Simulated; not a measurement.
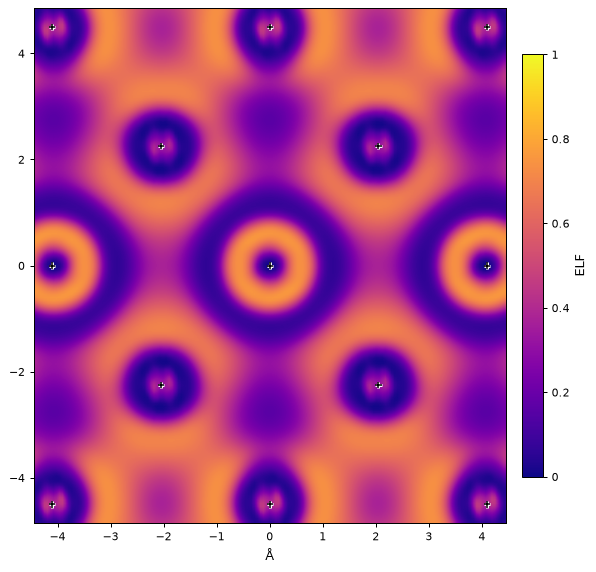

The electron localisation function on a plane through atoms (crosses mark nuclei in the plane).

These are results of DFT PBE, scalar-relativistic, plane waves, PAW, not measurements.

Candidates:
A. BaLiF3, a = 4.03 Å, b = 4.03 Å, c = 4.03 Å, α = 90.00°, β = 90.00°, γ = 90.00°. Space group Pm-3m; a cell that goes back to a database of computed crystals (as listed there, or changed since), not necessarily the ambient phase.
B. Mn, a = 2.89 Å, b = 2.89 Å, c = 2.89 Å, α = 90.00°, β = 90.00°, γ = 90.00°. Space group Im-3m; changed on purpose from its base cell (volume × 1.10); computed pressure about −19 GPa in this cell; spin-polarised.
C. ScAl3, a = 4.10 Å, b = 4.10 Å, c = 9.01 Å, α = 90.00°, β = 90.00°, γ = 90.00°. Space group I4/mmm; a structure from a database of computed crystals, not necessarily the ambient phase; changed on purpose from its base cell (volume × 1.06, shape and atoms relaxed); computed pressure about −4 GPa in this cell.

Which candidate gave the map?

Candidate C: ScAl3 on the (100) plane of the conventional cell, which holds Sc and Al. Sc–Al (3.04 Å): the ELF peaks at about 0.65 in the valence shell of Al, 1.1 Å from its nucleus, and is about 0.35 at the midpoint.

Wall-clock times: PBE single point (2 runs), 7.2 to 24 s each; PBE fixed-volume relaxation (4 atoms), 37 s. They ran on one thread of Arm Neoverse V1 or Arm Neoverse V2. Launch command: `dft run input.yaml --threads 1 --pin off --max-ram 2560MiB --backend cpu --events-out ev --progress --plain --runs-dir out`. Each time covers all that its run computed. The hosts were shared with other jobs. The program was a development build.
